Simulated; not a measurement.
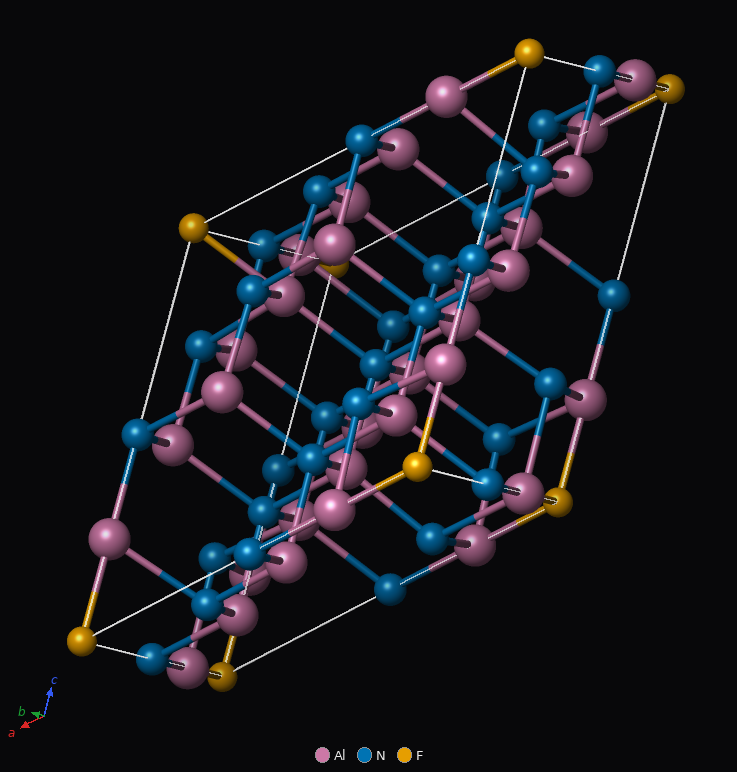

Ball-and-stick representation of a periodic structure, projected from a general direction. The frame is the simulation cell; atoms at its boundary are shown with their periodic copies. Cell: a = 7.627 Å, b = 7.627 Å, c = 7.627 Å, α = 109.47°, β = 109.47°, γ = 109.47°.

What can be read from this drawing?

The solid is Al16N16F. The cell comprises 1 formula unit: 16 Al, 16 N, 1 F. N is coordinated by four Al in a distorted tetrahedral arrangement at about 1.9 to 2.0 Å. F is coordinated by four Al in a tetrahedral arrangement at about 1.9 Å. The bonds build a three-dimensional framework.

The structure was taken from a structure listed in the Materials Project, repeated into a supercell with a point defect put in. The atoms were relaxed in a fixed cell with the program, DFT PBE, scalar-relativistic, plane waves, PAW.

Timing: the PBE relaxation behind this (33 atoms in its input) needed 15 s on 4 threads of virtual AMD Turin (Zen 5), with a peak memory of 0.98 GiB. The host was shared with other jobs. The program was a development build.
